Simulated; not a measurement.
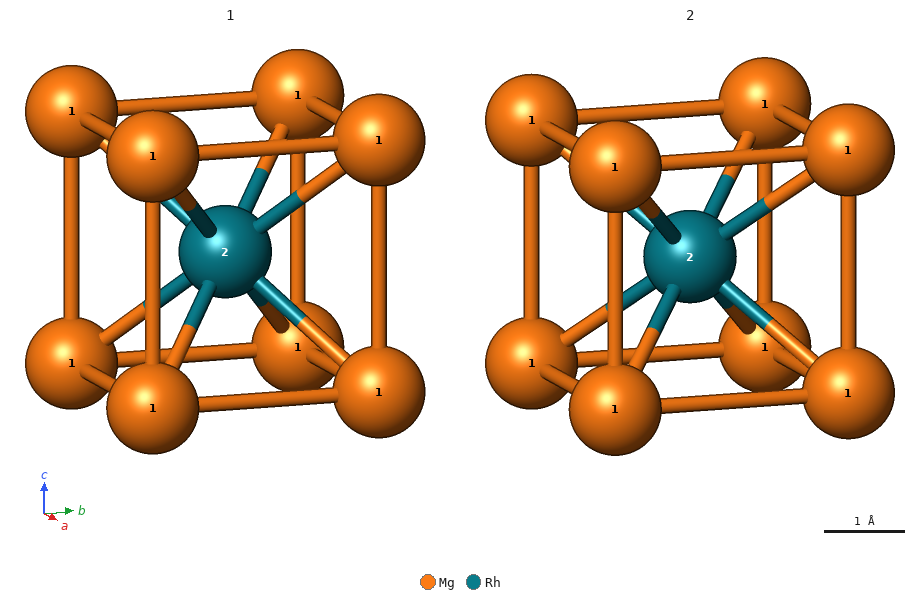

Two geometries of crystalline MgRh (set up in Pm-3m): one is the relaxed structure, the other was perturbed away from it. A ball-and-stick model of the cell of the calculation, seen slightly off an axis.

These are results of DFT PBE, scalar-relativistic, plane waves, PAW, not measurements. Settings: plane-wave cutoff 420 eV; k-point mesh 14 × 14 × 14; occupations gaussian; smearing width 0.1 eV; no spin polarisation.

Q: Which one is perturbed?

A: Structure 1 is the perturbed one. Biaxial strain in the a–b plane, −3.0 %, is applied. The c axis and the atoms are relaxed. It costs 14.0 meV per atom. Pressure: 0.0 GPa before, 3.3 GPa after. The principal stresses (compression positive) are 0.0 GPa along c and 4.9 GPa across it. It is metallic before and after. The volume changes by −2.5 %, with a = b 3.122 → 3.029 Å (−3.0 %), c 3.122 → 3.236 Å (+3.7 %). No atom moves by more than 0.005 Å relative to the cell. Among the bonded contacts that change: Mg–Mg 3.122 → 3.029 to 3.236 Å, Rh–Rh 3.122 → 3.029 to 3.236 Å, Mg–Rh 2.704 → 2.684 Å. The space group (tolerance 0.01 Å) goes from Pm-3m (No. 221) to P4/mmm (No. 123).

Wall time of the runs with 2 atoms in the input, where recorded: PBE single point, 1.8 s; PBE cell relaxation, 23 s. They ran on one thread (processor not recorded). The times give a sense of scale, and aren't a controlled comparison. The program was a development build.
